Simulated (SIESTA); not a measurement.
# Energy of Ni3Ge along an even scaling of the cell

System: Ni3Ge (Pm-3m, 4 atoms in the cell).
Method: Kohn-Sham DFT of a periodic cell, LDA, PseudoDojo 0.4 standard, converted to PSML, spin-polarised (SIESTA 5.4.2).

The 7 runs differ only in the geometry, by an even scaling of the cell at fixed fractional positions. The structure derives from a Materials Project entry.

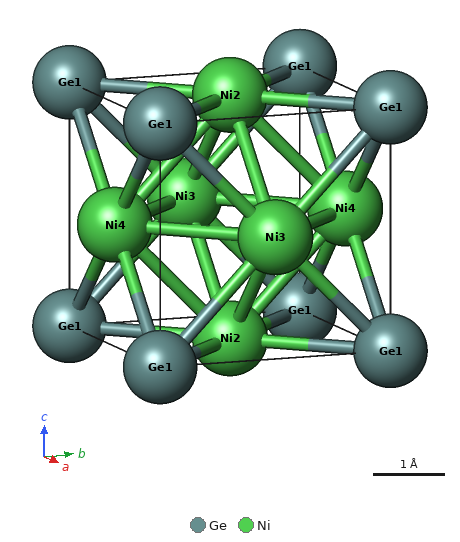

Figure 1. The structure of run 4 (ball-and-stick view of the cell of the calculation, seen slightly off an axis; atoms are numbered from 1 in the order of the input). An atom can appear more than once, as a periodic image.

### Input of run 4
```
SystemName                      Ni3Ge
SystemLabel                     Ni3Ge
NumberOfSpecies                 2
NumberOfAtoms                   4
%block ChemicalSpeciesLabel
  1  32 Ge
  2  28 Ni
%endblock ChemicalSpeciesLabel

LatticeConstant                 1.0 Ang
%block LatticeVectors
     3.5303341067     0.0000000000     0.0000000000
     0.0000000000     3.5303341067     0.0000000000
     0.0000000000     0.0000000000     3.5303341067
%endblock LatticeVectors
AtomicCoordinatesFormat         Fractional
%block AtomicCoordinatesAndAtomicSpecies
     0.0000000000     0.0000000000     0.0000000000  1  Ge
     0.5000000000     0.5000000000     0.0000000000  2  Ni
     0.0000000000     0.5000000000     0.5000000000  2  Ni
     0.5000000000     0.0000000000     0.5000000000  2  Ni
%endblock AtomicCoordinatesAndAtomicSpecies

%block kgrid.MonkhorstPack
    6   0   0  0.0
    0   6   0  0.0
    0   0   6  0.0
%endblock kgrid.MonkhorstPack
XC.Functional                   LDA
XC.Authors                      PW92
PAO.BasisSize                   DZP
PAO.EnergyShift                 0.003 Ry
Mesh.Cutoff                     800 Ry
Spin                            polarized
%block DM.InitSpin
    1   0.000
    2   1.000
    3   1.000
    4   1.000
%endblock DM.InitSpin
OccupationFunction              FD
ElectronicTemperature           0.05 eV
MaxSCFIterations                200
SCF.MustConverge                false
SCF.Mixer.Method                Pulay
SCF.Mixer.Weight                0.1
SCF.Mixer.History               10
SCF.DM.Tolerance                5.0e-05
SCF.H.Tolerance                 1.0e-03 eV
WriteForces                     true
Charge.Mulliken                 end
%block PAO.Basis
  Ge 4
  n=4 0 2
    5.960 0.000
  n=4 1 2
    8.098 0.000
  n=3 2 2
    3.189 0.000
  n=4 2 1
    8.098
  Ni 5
  n=3 0 2
    2.442 0.000
  n=4 0 2
    7.025 0.000
  n=3 1 2
    2.721 0.000
  n=4 1 1
    7.025
  n=3 2 2
    4.458 0.000
%endblock PAO.Basis
```

Command:
```bash
siesta Ni3Ge.fdf > Ni3Ge.out 2>&1
```

Run 5 differs from it as follows:
```diff
-     3.5303341067     0.0000000000     0.0000000000
-     0.0000000000     3.5303341067     0.0000000000
-     0.0000000000     0.0000000000     3.5303341067
+     3.5537144841     0.0000000000     0.0000000000
+     0.0000000000     3.5537144841     0.0000000000
+     0.0000000000     0.0000000000     3.5537144841
```

### Results, with one run withheld

| run | volume per atom (Å³) | free energy per atom, from the lowest run given (meV) | pressure (GPa) |
| --- | --- | --- | --- |
| 1 | 10.340 | 11.29 | 9.63 |
| 2 | 10.560 | 1.90 | 4.11 |
| 3 | 10.780 | 0.00 | −1.27 |
| 4 | 11.000 | 4.72 | −5.63 |
| 5 | 11.220 | ? | ? |
| 6 | 11.440 | 31.76 | −13.65 |
| 7 | 11.660 | 52.84 | −16.93 |

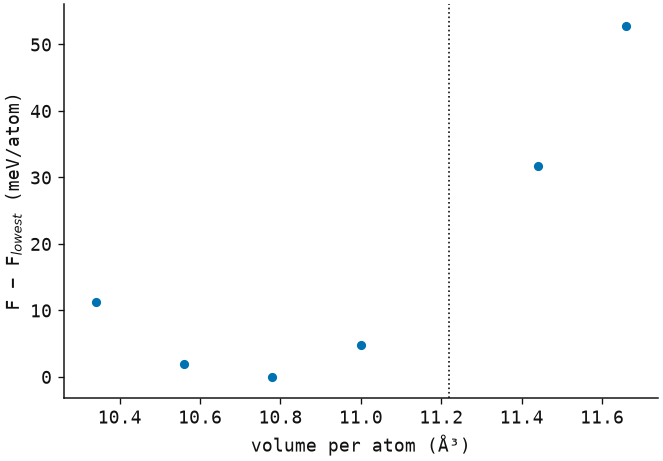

Figure 2. Free energy per atom of the runs given; the dotted line marks run 5.

Fit the runs given and predict run 5.

A cubic polynomial in V^(−2/3) (the Birch–Murnaghan form), fitted to the 6 runs given, misses them by at most 0.02 meV per atom. With x = V^(−2/3) − 0.20283 Å⁻², it reads F = 3.0238 − 2362.7 x + 4.3265e+05 x² + 1.7976e+05 x³ (meV per atom). At run 5 it gives 15.53 meV per atom, and the run itself gives 15.46. The slope of the fit gives a pressure −dF/dV of −9.90 GPa there, and the run prints −9.99 GPa. The two needn't agree exactly: the fit is approximate, and the printed stress carries an error of its own. The fit has its minimum at 10.730 Å³ per atom, where V d²F/dV² gives 243 GPa: the bulk modulus at this level, since symmetry fixes the shape and the positions.

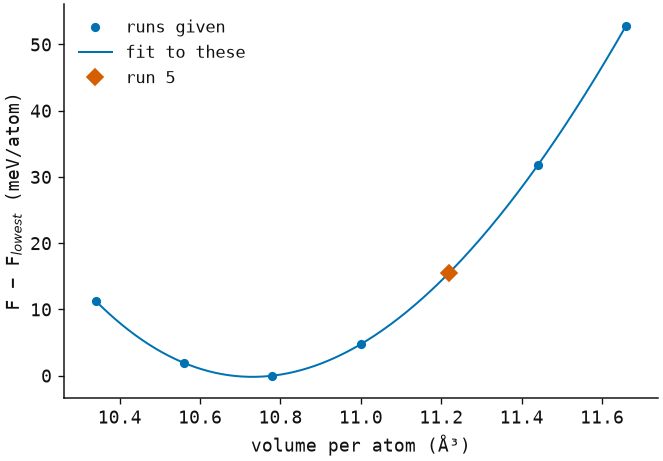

Figure 3. The fit and the withheld run.

### Some lines of the output (run 5)
```
[...]
outcell: Cell volume (Ang**3)        :     44.8795
stepf: Fermi-Dirac step function
siesta: Etot    =    -16110.781570
siesta: FreeEng =    -16110.805432
        iscf     Eharris(eV)        E_KS(eV)     FreeEng(eV)     dDmax    Ef(eV) dHmax(eV)
siesta: E_KS(eV) =           -16115.2761
siesta: E_KS - E_eggbox =    -16115.2761
siesta: Etot    =    -16115.276057
siesta: FreeEng =    -16115.291082
siesta:         Fermi =      -5.484797
siesta: Cell volume =         44.879457 Ang**3
    Orbital volume contribution        =           3.386773 eV
```

Notes: Points of doubt noted for this run: mulliken charges of long orbitals. With a small basis of atomic orbitals these values can differ much from converged plane-wave results.

Cost: 7 timed runs behind this (LDA single point; inputs of 4 atoms) needed 3.3 to 3.8 min of wall time each (median 3.6 min), on one thread of Intel Xeon Platinum 8488C (Sapphire Rapids). The hosts were shared with other jobs, which can slow a run.
